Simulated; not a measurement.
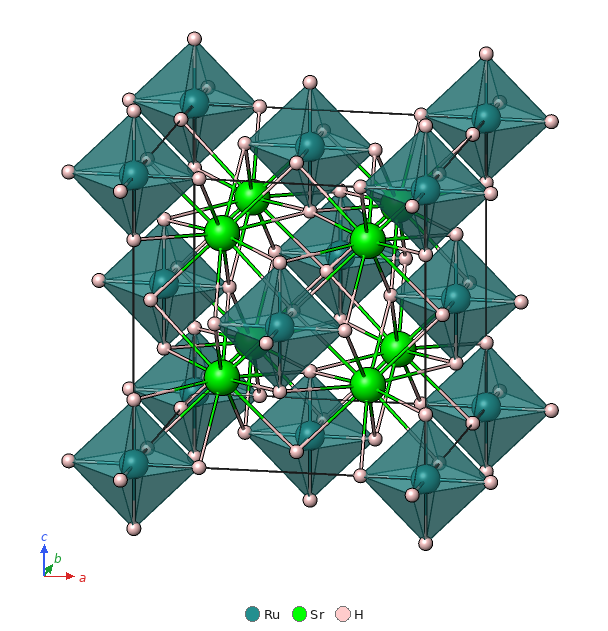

This polyhedral model is shown slightly off an axis. Atoms at the boundary of the conventional unit cell (the box) are drawn once for each face, edge or corner they touch. Some atoms of the next cells are drawn as well. Cell: a = 7.70 Å, b = 7.70 Å, c = 7.70 Å, α = 90.00°, β = 90.00°, γ = 90.00°.

The picture shows a structure as deposited in the Crystallography Open Database, scaled to 103.9 % of the listed volume; the geometry isn't optimised. It was run through an electronic-structure code as a DFT input.

> Characterise what is shown.

It has the composition Sr₂H₆Ru. The atoms follow space group Fm-3m (No. 225); the Bravais lattice is face-centred cubic. There are 36 atoms in the cell: 8 Sr, 24 H, 4 Ru. The polyhedra are RuH6 octahedra; they share no atoms with one another. Ru sits among six H in an octahedral arrangement at about 1.7 Å. Sr bonds to twelve H at about 2.7 Å. About every H there are four Sr and one Ru in a distorted square pyramidal arrangement (about 2.7 Å to Sr, 1.7 Å to Ru). The bonds build a three-dimensional framework.

Level of theory and settings: DFT, PAW plane waves, r2SCAN, E_cut = 500 eV, k-points about 0.24 Å⁻¹ apart, Fermi-Dirac smearing of 0.012 eV, no spin polarisation.

> What is the electronic character?

A semiconductor at this level, with a gap of 2.54 eV on the k-mesh.

> How charged are the atoms, by the Bader scheme?

Sr +1.52 e; H -0.51 e; Ru +0.04 e.

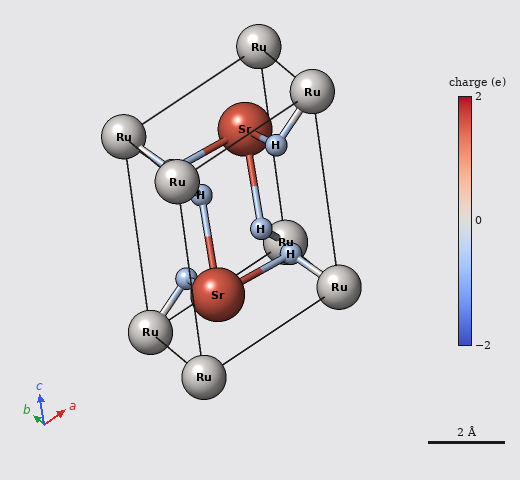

The atoms coloured by those charges. The run's cell of 9 atoms is drawn, so axes and origin can differ from the first picture.

> Is this the optimised geometry for these settings?

No. The largest force is 0.04 eV/Å, on H. The pressure is -1.9 GPa, so the cell would contract.

The run behind this (9 atoms in its input) took 85 s of wall time on one thread (processor not recorded). The program was a development build.
